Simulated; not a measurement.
# Geometry relaxation of ScSi$_{7}$O$_{16}$ (charge −1) (part 2 of 2)

Continued. System: ScSi$_{7}$O$_{16}$ (defect cell, 24 atoms in the cell, total charge −1). Method: DFT PBE, scalar-relativistic, plane waves, PAW, no spin polarisation; cutoff 420 eV, 2×2×2 k-mesh, Gaussian smearing of 0.02 eV. The structure derives from a Materials Project entry. It belongs to a series of runs on one base structure; here: Sc_Si, charge -1, atoms relaxed at the host's cell.

Geometry of the input (Å; fractional positions):
```
5.0263  -5.0263  0.0000
-5.0263  -5.0263  0.0000
0.0000  0.0000  -7.3717
Sc 0.5000  0.5000  0.0000
Si 0.0000  0.5000  0.5321
Si 0.0000  1.0000  1.0000
Si 0.5000  1.0000  0.4679
Si 0.7699  0.2652  0.2641
Si 0.2652  0.2301  0.7359
Si 0.2301  0.7348  0.2641
Si 0.7348  0.7699  0.7359
O  0.9267  0.3184  0.4167
O  0.4517  0.2779  0.8509
O  0.4239  0.8219  0.3499
O  0.8971  0.8497  0.8703
O  0.8497  0.1029  0.1297
O  0.3184  0.0733  0.5833
O  0.2779  0.5483  0.1491
O  0.8219  0.5761  0.6501
O  0.7221  0.4517  0.1491
O  0.1781  0.4239  0.6501
O  0.1503  0.8971  0.1297
O  0.6816  0.9267  0.5833
O  0.5761  0.1781  0.3499
O  0.1029  0.1503  0.8703
O  0.0733  0.6816  0.4167
O  0.5483  0.7221  0.8509
```

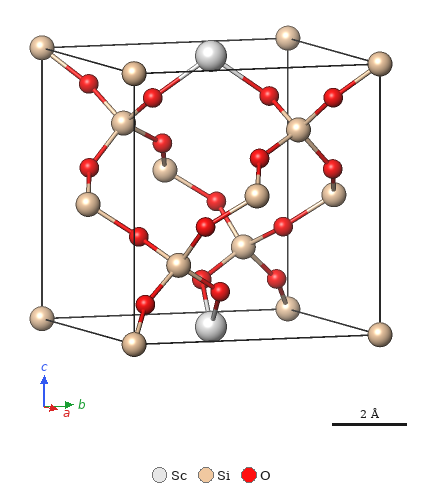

Figure 1. The geometry at step 3 of the log (ball-and-stick view of the cell of the calculation, seen slightly off an axis).

### Output, continued
```
SCF iter   1: F=—  HF=-15689.573089 eV  |F-HF|=—  |Δ(HF+E_count)|=         —  Δρ=6.44e-4  dr2=9.50e-4  ethr=6.20e-6  ⟨swp⟩=3.0  Hψ=196  notcnv=0  defer=15
preconditioner: auto → Resta (q_TF=auto, 2.307 Å⁻¹)  ε∞=2.9  [insulator: Δε(μ)=6.278 eV  Ē_g=16.172 eV  σ=0.020 eV  W_gap=1.00  n_scr=80 (ndim 8)  ℏωp=22.3 eV  f_vac=0.237  D(μ)=0.00/eV (n_scr^D=0)  ε∞_Penn≈2.9]
SCF iter   2: F=—  HF=-15689.572907 eV  |F-HF|=—  |Δ(HF+E_count)|=   1.82e-4  Δρ=3.43e-4  dr2=2.74e-4  ethr=6.99e-7  ⟨swp⟩=1.0  Hψ=106  notcnv=0  defer=15
SCF iter   3: F=—  HF=-15689.572885 eV  |F-HF|=—  |Δ(HF+E_count)|=   2.14e-5  Δρ=1.42e-4  dr2=5.15e-5  ethr=2.01e-7  ⟨swp⟩=2.0  Hψ=125  notcnv=0  defer=15
SCF iter   4: F=—  HF=-15689.573477 eV  |F-HF|=—  |Δ(HF+E_count)|=   5.91e-4  Δρ=2.98e-5  dr2=2.00e-6  ethr=3.79e-8  ⟨swp⟩=2.0  Hψ=125  notcnv=0  defer=15
SCF iter   5: F=—  HF=-15689.573478 eV  |F-HF|=—  |Δ(HF+E_count)|=   7.82e-7  Δρ=1.75e-5  dr2=9.64e-7  ethr=1.47e-9  ⟨swp⟩=2.0  Hψ=142  notcnv=0  defer=15
SCF iter   6: F=-15689.573477 eV  HF=-15689.573477 eV  |F-HF|=1.39e-8  |Δ(HF+E_count)|=   1.35e-7  Δρ=5.08e-6  dr2=7.61e-8  ethr=7.35e-11  ⟨swp⟩=15.0  Hψ=733  notcnv=0
SCF 5 converged in 6 iterations: F = -15689.573477 eV  dr2 = 7.61e-8
relax step   5: F+E_penalty+E_count = -15689.57347740 eV  Δ(F+E_penalty+E_count) = -5.515e-4 eV  max|allowed force component| = 1.426e-2 eV/Å  Δτ_max = 0.0084 Å  (6 SCF iters, accepted)
SCF converged after 6 iterations
Free energy (F): -15689.573477 eV
Harris-Foulkes:  -15689.573477 eV  (|F-HF|=1.39e-8)
Internal energy: -15689.573477 eV  (E = F + TS)
E sigma→0 (E₀):  -15689.573477 eV
Fermi energy:    4.254878 eV
--- Per-component energies (eV) ---
  E_band       = -925.766264
  E_kinetic    = 3438.096255
  E_local      = -10389.154513  (includes V_loc(G=0)·N_el)
  E_nonlocal   = 1017.916158
  E_hartree    = 3858.803163
  E_xc         = -1690.930086
  E_vxc        = -1988.733977  (∫ρ·V_xc dr)
  E_paw        = -7088.982895  (= ΣΔE_a)
  E_vpaw       = -721.542352  (= ΣTr[D̂ρ^β])
  E_aug_tail   = 0.041065  (compensation charges beyond the density's cutoff)
  E_ewald      = -4835.362625
  E_smearing   = -0.000000  (= −TS)
  E_closure    = 0.000000  (closes the sum)
  E_deformation_potential = -10.097315  (in the stress; not in F)
  Σ components = -15689.573477   (vs F -15689.573477, Δ=0.00e0)
--- Forces (eV/Å), atoms counted from 1 ---
  atom   1  Sc    -0.00000000     0.00000000     0.00000000
  atom   2  Si    -0.00000000     0.00000000     0.01426159
  atom   3  Si     0.00000000     0.00000000     0.00000000
  atom   4  Si     0.00000000     0.00000000    -0.01426159
  atom   5  Si     0.00008630     0.00264449     0.00262097
  atom   6  Si    -0.00264449     0.00008630    -0.00262097
  atom   7  Si    -0.00008630    -0.00264449     0.00262097
  atom   8  Si     0.00264449    -0.00008630    -0.00262097
  atom   9  O      0.00186527    -0.00923872    -0.00781072
  atom  10  O      0.00221901     0.00211940    -0.00093220
  atom  11  O      0.00176806    -0.00210749     0.00188798
  atom  12  O      0.00088283     0.00567573     0.00554464
  atom  13  O     -0.00567573     0.00088283    -0.00554464
  atom  14  O      0.00923872     0.00186527     0.00781072
  atom  15  O     -0.00211940     0.00221901     0.00093220
  atom  16  O      0.00210749     0.00176806    -0.00188798
  atom  17  O      0.00211940    -0.00221901     0.00093220
  atom  18  O     -0.00210749    -0.00176806    -0.00188798
  atom  19  O      0.00567573    -0.00088283    -0.00554464
  atom  20  O     -0.00923872    -0.00186527     0.00781072
  atom  21  O     -0.00176806     0.00210749     0.00188798
  atom  22  O     -0.00088283    -0.00567573     0.00554464
  atom  23  O     -0.00186527     0.00923872    -0.00781072
  atom  24  O     -0.00221901    -0.00211940    -0.00093220
  max |Σ_I F_I| component: 1.56e-17 eV/Å
--- Charged-cell corrections in eV (Makov–Payne, q = -1.000 e, ε = [3.880, 3.880, 4.091]) ---
  F (periodic)     = -15689.573477  (uncorrected; the corrections below are reported, never added to it)
  E_corr1          = +0.718980  (monopole, q²α_M/2ε̄L, of the cell on which ε is isotropic)
  F Makov-Payne    = -15688.854498  (F + E_corr1; no measured alignment; for a localised charge, not one spread in a band: unchecked)
  no potential alignment in this run, which stands beside a crystal: run the host's input off dft write-host-input, and read the two finished runs by dft place-levels (neither reads a slab, a wire or a sheet, whose cell leaves a vacuum)
--- Band table (eV) ---
  k-point 0: bands = ["-44.9105", "-23.7709", "-23.7709", "-23.7440", "-18.0312", "-17.7182", "-17.6954", "-17.2752", "-16.9535", "-16.9323", "-16.5409", "-16.3754", "-16.3377", "-16.2843", "-16.2426", "-16.2247", "-15.0746", "-14.8441", "-14.8201", "-14.8152", "-7.6294", "-6.9178", "-6.8292", "-6.0020", "-5.4490", "-5.3209", "-4.6459", "-4.4338", "-4.2181", "-4.1655", "-4.0828", "-3.9213", "-2.6417", "-2.4426", "-2.3094", "-2.2359", "-1.8521", "-1.7312", "-1.7039", "-1.5266", "-1.4407", "-1.3797", "-1.3093", "-1.1795", "-1.1214", "-1.0311", "-0.9144", "-0.8319", "-0.7062", "-0.6250", "-0.5397", "-0.3822", "-0.2969", "-0.1996", "-0.1482", "-0.1035", "0.1126", "0.2501", "0.3862", "0.5030", "0.5632", "0.6134", "0.6547", "0.7160", "0.8658", "0.9118", "1.0538", "1.1163", "7.3935", "7.6944", "7.7861", "8.3504", "8.4249", "8.4462", "9.0017", "9.0948", "9.2252", "9.9627", "10.0956", "10.2296", "10.3227", "10.3675", "10.5751", "10.6797", "10.8566", "10.9019", "11.0651", "11.2104", "11.4779", "11.6722", "11.7576", "11.8298"]
--- Relaxed structure (5 steps of the walk, 5 accepted, 0 SCFs on fresh bases) ---
  F+E_penalty+E_count = -15689.57347740 eV   max|allowed force component| = 1.426e-2 eV/Å
  atoms:
    - { symbol: Sc, position: [0.5, 0.5, 3.554329046662015e-20] }
    - { symbol: Si, position: [0.0, 0.5, 0.5278241738003732] }
    - { symbol: Si, position: [0.0, 1.0, 1.0] }
    - { symbol: Si, position: [0.5, 1.0, 0.47217582619962695] }
    - { symbol: Si, position: [0.7684633348883563, 0.2652630228661969, 0.2603482352389331] }
    - { symbol: Si, position: [0.26526302286619696, 0.23153666511164367, 0.7396517647610671] }
    - { symbol: Si, position: [0.23153666511164367, 0.734736977133803, 0.2603482352389331] }
    - { symbol: Si, position: [0.7347369771338033, 0.7684633348883565, 0.7396517647610671] }
    - { symbol: O, position: [0.9280863660270526, 0.31680030867371056, 0.4132676087959625] }
    - { symbol: O, position: [0.4517103122065516, 0.2796129400881719, 0.8502006257585155] }
    - { symbol: O, position: [0.4234005763475238, 0.8224035966794246, 0.353204185527481] }
    - { symbol: O, position: [0.9033837778536493, 0.8448642363814178, 0.8699882209506107] }
    - { symbol: O, position: [0.8448642363814178, 0.0966162221463504, 0.13001177904938938] }
    - { symbol: O, position: [0.3168003086737106, 0.07191363397294735, 0.5867323912040374] }
    - { symbol: O, position: [0.27961294008817195, 0.5482896877934484, 0.14979937424148468] }
    - { symbol: O, position: [0.8224035966794248, 0.5765994236524763, 0.6467958144725191] }
    - { symbol: O, position: [0.720387059911828, 0.45171031220655156, 0.14979937424148468] }
    - { symbol: O, position: [0.17759640332057547, 0.4234005763475238, 0.6467958144725191] }
    - { symbol: O, position: [0.15513576361858222, 0.9033837778536495, 0.13001177904938938] }
    - { symbol: O, position: [0.6831996913262894, 0.9280863660270526, 0.5867323912040374] }
    - { symbol: O, position: [0.5765994236524762, 0.17759640332057544, 0.353204185527481] }
    - { symbol: O, position: [0.0966162221463504, 0.1551357636185821, 0.8699882209506107] }
    - { symbol: O, position: [0.07191363397294726, 0.6831996913262894, 0.4132676087959625] }
    - { symbol: O, position: [0.5482896877934484, 0.720387059911828, 0.8502006257585155] }
```

### Trajectory as extended XYZ (Å, eV, eV/Å), 5 frames, from step=1 to step=5
```
24
Lattice="5.0263 -5.0263 0.0000 -5.0263 -5.0263 0.0000 0.0000 0.0000 -7.3717" Properties=species:S:1:pos:R:3:forces:R:3 step=1 energy=-15689.48500
Sc    0.0000   -5.0263    0.0000    0.0000   0.0000   0.0000
Si   -2.5131   -2.5131   -3.9227    0.0000   0.0000   0.1317
Si   -5.0263   -5.0263   -7.3717    0.0000   0.0000   0.0000
Si   -2.5131   -7.5394   -3.4491    0.0000   0.0000  -0.1317
Si    2.5368   -5.2029   -1.9468   -0.6542  -0.4508   1.0279
Si    0.1766   -2.4894   -5.4249    0.4508  -0.6542  -1.0279
Si   -2.5368   -4.8497   -1.9468    0.6542   0.4508   1.0279
Si   -0.1766   -7.5631   -5.4249   -0.4508   0.6542  -1.0279
O     3.0578   -6.2583   -3.0719    0.1782  -0.0871  -0.2825
O     0.8733   -3.6674   -6.2727   -0.2004   0.2136   0.3622
O    -2.0006   -6.2615   -2.5791   -0.0424  -0.2343  -0.1927
O     0.2382   -8.7799   -6.4155    0.1465  -0.1219   0.1188
O     3.7536   -4.7881   -0.9562    0.1219   0.1465  -0.1188
O     1.2320   -1.9685   -4.2998    0.0871   0.1782   0.2825
O    -1.3589   -4.1530   -1.0990   -0.2136  -0.2004  -0.3622
O     1.2352   -7.0269   -4.7927    0.2343  -0.0424   0.1927
O     1.3589   -5.8996   -1.0990    0.2136   0.2004  -0.3622
O    -1.2352   -3.0257   -4.7927   -0.2343   0.0424   0.1927
O    -3.7536   -5.2645   -0.9562   -0.1219  -0.1465  -0.1188
O    -1.2320   -8.0841   -4.2998   -0.0871  -0.1782   0.2825
O     2.0006   -3.7911   -2.5791    0.0424   0.2343  -0.1927
O    -0.2382   -1.2727   -6.4155   -0.1465   0.1219   0.1188
O    -3.0578   -3.7943   -3.0719   -0.1782   0.0871  -0.2825
O    -0.8733   -6.3852   -6.2727    0.2004  -0.2136   0.3622
24
Lattice="5.0263 -5.0263 0.0000 -5.0263 -5.0263 0.0000 0.0000 0.0000 -7.3717" Properties=species:S:1:pos:R:3:forces:R:3 step=2 energy=-15689.53275
Sc    0.0000   -5.0263    0.0000    0.0000   0.0000   0.0000
Si   -2.5131   -2.5131   -3.9179    0.0000   0.0000   0.0934
Si   -5.0263   -5.0263   -7.3717    0.0000   0.0000   0.0000
Si   -2.5131   -7.5394   -3.4538    0.0000   0.0000  -0.0934
Si    2.5288   -5.2051   -1.9371   -0.4440  -0.2981   0.6567
Si    0.1788   -2.4975   -5.4347    0.2981  -0.4440  -0.6567
Si   -2.5288   -4.8475   -1.9371    0.4440   0.2981   0.6567
Si   -0.1788   -7.5551   -5.4347   -0.2981   0.4440  -0.6567
O     3.0569   -6.2577   -3.0672    0.1405  -0.0515  -0.1936
O     0.8748   -3.6793   -6.2663   -0.1162   0.1720   0.2486
O    -2.0009   -6.2620   -2.5815   -0.0609  -0.1356  -0.1147
O     0.2399   -8.7771   -6.4188    0.1145  -0.0841   0.0982
O     3.7508   -4.7864   -0.9529    0.0841   0.1145  -0.0982
O     1.2314   -1.9694   -4.3045    0.0515   0.1405   0.1936
O    -1.3470   -4.1515   -1.1054   -0.1720  -0.1162  -0.2486
O     1.2357   -7.0272   -4.7902    0.1356  -0.0609   0.1147
O     1.3470   -5.9011   -1.1054    0.1720   0.1162  -0.2486
O    -1.2357   -3.0254   -4.7902   -0.1356   0.0609   0.1147
O    -3.7508   -5.2662   -0.9529   -0.0841  -0.1145  -0.0982
O    -1.2314   -8.0832   -4.3045   -0.0515  -0.1405   0.1936
O     2.0009   -3.7906   -2.5815    0.0609   0.1356  -0.1147
O    -0.2399   -1.2755   -6.4188   -0.1145   0.0841   0.0982
O    -3.0569   -3.7949   -3.0672   -0.1405   0.0515  -0.1936
O    -0.8748   -6.3733   -6.2663    0.1162  -0.1720   0.2486
24
Lattice="5.0263 -5.0263 0.0000 -5.0263 -5.0263 0.0000 0.0000 0.0000 -7.3717" Properties=species:S:1:pos:R:3:forces:R:3 step=3 energy=-15689.56787
Sc    0.0000   -5.0263    0.0000    0.0000   0.0000   0.0000
Si   -2.5131   -2.5131   -3.9111    0.0000   0.0000   0.0358
Si   -5.0263   -5.0263   -7.3717    0.0000   0.0000   0.0000
Si   -2.5131   -7.5394   -3.4606    0.0000   0.0000  -0.0358
Si    2.5180   -5.2103   -1.9214    0.0146  -0.0231  -0.0289
Si    0.1840   -2.5083   -5.4503    0.0231   0.0146   0.0289
Si   -2.5180   -4.8423   -1.9214   -0.0146   0.0231  -0.0289
Si   -0.1840   -7.5443   -5.4503   -0.0231  -0.0146   0.0289
O     3.0600   -6.2562   -3.0627    0.0326   0.0103  -0.0115
O     0.8792   -3.6932   -6.2541    0.0242  -0.0593  -0.0433
O    -2.0059   -6.2613   -2.5849   -0.0306  -0.0060   0.0040
O     0.2462   -8.7741   -6.4223    0.0494  -0.0343   0.0360
O     3.7478   -4.7801   -0.9494    0.0343   0.0494  -0.0360
O     1.2299   -1.9663   -4.3090   -0.0103   0.0326   0.0115
O    -1.3331   -4.1471   -1.1177    0.0593   0.0242   0.0433
O     1.2350   -7.0322   -4.7868    0.0060  -0.0306  -0.0040
O     1.3331   -5.9055   -1.1177   -0.0593  -0.0242   0.0433
O    -1.2350   -3.0204   -4.7868   -0.0060   0.0306  -0.0040
O    -3.7478   -5.2725   -0.9494   -0.0343  -0.0494  -0.0360
O    -1.2299   -8.0863   -4.3090    0.0103  -0.0326   0.0115
O     2.0059   -3.7913   -2.5849    0.0306   0.0060   0.0040
O    -0.2462   -1.2784   -6.4223   -0.0494   0.0343   0.0360
O    -3.0600   -3.7964   -3.0627   -0.0326  -0.0103  -0.0115
O    -0.8792   -6.3594   -6.2541   -0.0242   0.0593  -0.0433
24
Lattice="5.0263 -5.0263 0.0000 -5.0263 -5.0263 0.0000 0.0000 0.0000 -7.3717" Properties=species:S:1:pos:R:3:forces:R:3 step=4 energy=-15689.57293
Sc    0.0000   -5.0263    0.0000    0.0000   0.0000   0.0000
Si   -2.5131   -2.5131   -3.8922    0.0000   0.0000   0.0323
Si   -5.0263   -5.0263   -7.3717    0.0000   0.0000   0.0000
Si   -2.5131   -7.5394   -3.4795    0.0000   0.0000  -0.0323
Si    2.5270   -5.1984   -1.9202   -0.0022   0.0118   0.0054
Si    0.1721   -2.4993   -5.4515   -0.0118  -0.0022  -0.0054
Si   -2.5270   -4.8542   -1.9202    0.0022  -0.0118   0.0054
Si   -0.1721   -7.5533   -5.4515    0.0118   0.0022  -0.0054
O     3.0712   -6.2574   -3.0478    0.0075  -0.0081  -0.0113
O     0.8675   -3.6789   -6.2657   -0.0050   0.0020   0.0062
O    -2.0070   -6.2607   -2.6053    0.0149   0.0269   0.0427
O     0.2861   -8.7849   -6.4137    0.0137  -0.0196  -0.0142
O     3.7586   -4.7402   -0.9580    0.0196   0.0137   0.0142
O     1.2311   -1.9551   -4.3239    0.0081   0.0075   0.0113
O    -1.3474   -4.1588   -1.1060   -0.0020  -0.0050  -0.0062
O     1.2344   -7.0333   -4.7665   -0.0269   0.0149  -0.0427
O     1.3474   -5.8938   -1.1060    0.0020   0.0050  -0.0062
O    -1.2344   -3.0193   -4.7665    0.0269  -0.0149  -0.0427
O    -3.7586   -5.3124   -0.9580   -0.0196  -0.0137   0.0142
O    -1.2311   -8.0975   -4.3239   -0.0081  -0.0075   0.0113
O     2.0070   -3.7919   -2.6053   -0.0149  -0.0269   0.0427
O    -0.2861   -1.2677   -6.4137   -0.0137   0.0196  -0.0142
O    -3.0712   -3.7952   -3.0478   -0.0075   0.0081  -0.0113
O    -0.8675   -6.3737   -6.2657    0.0050  -0.0020   0.0062
24
Lattice="5.0263 -5.0263 0.0000 -5.0263 -5.0263 0.0000 0.0000 0.0000 -7.3717" Properties=species:S:1:pos:R:3:forces:R:3 step=5 energy=-15689.57348
Sc    0.0000   -5.0263    0.0000    0.0000   0.0000   0.0000
Si   -2.5131   -2.5131   -3.8910    0.0000   0.0000   0.0143
Si   -5.0263   -5.0263   -7.3717    0.0000   0.0000   0.0000
Si   -2.5131   -7.5394   -3.4808    0.0000   0.0000  -0.0143
Si    2.5292   -5.1958   -1.9192    0.0001   0.0026   0.0026
Si    0.1695   -2.4971   -5.4525   -0.0026   0.0001  -0.0026
Si   -2.5292   -4.8568   -1.9192   -0.0001  -0.0026   0.0026
Si   -0.1695   -7.5555   -5.4525    0.0026  -0.0001  -0.0026
O     3.0725   -6.2572   -3.0465    0.0019  -0.0092  -0.0078
O     0.8650   -3.6758   -6.2674    0.0022   0.0021  -0.0009
O    -2.0055   -6.2618   -2.6037    0.0018  -0.0021   0.0019
O     0.2941   -8.7872   -6.4133    0.0009   0.0057   0.0055
O     3.7609   -4.7322   -0.9584   -0.0057   0.0009  -0.0055
O     1.2309   -1.9538   -4.3252    0.0092   0.0019   0.0078
O    -1.3504   -4.1613   -1.1043   -0.0021   0.0022   0.0009
O     1.2355   -7.0318   -4.7680    0.0021   0.0018  -0.0019
O     1.3504   -5.8913   -1.1043    0.0021  -0.0022   0.0009
O    -1.2355   -3.0208   -4.7680   -0.0021  -0.0018  -0.0019
O    -3.7609   -5.3204   -0.9584    0.0057  -0.0009  -0.0055
O    -1.2309   -8.0988   -4.3252   -0.0092  -0.0019   0.0078
O     2.0055   -3.7908   -2.6037   -0.0018   0.0021   0.0019
O    -0.2941   -1.2654   -6.4133   -0.0009  -0.0057   0.0055
O    -3.0725   -3.7954   -3.0465   -0.0019   0.0092  -0.0078
O    -0.8650   -6.3767   -6.2674   -0.0022  -0.0021  -0.0009
```

### Results in brief

| quantity | value |
| --- | --- |
| outcome | converged |
| electrons treated | 136 |
| free energy | −15689.5735 eV |
| Fermi energy | 4.255 eV |
| gap on the k-point mesh | 6.28 eV |
| final volume | 372.47 Å³ |
| largest force (length of the vector) at the end | 0.014 eV/Å |
| hardware | 8 threads of Arm Neoverse V1, 24 GiB of memory available, shared host |
| wall time | 5.6 s (CPU time 35 s) |
| peak memory | 0.48 GiB |
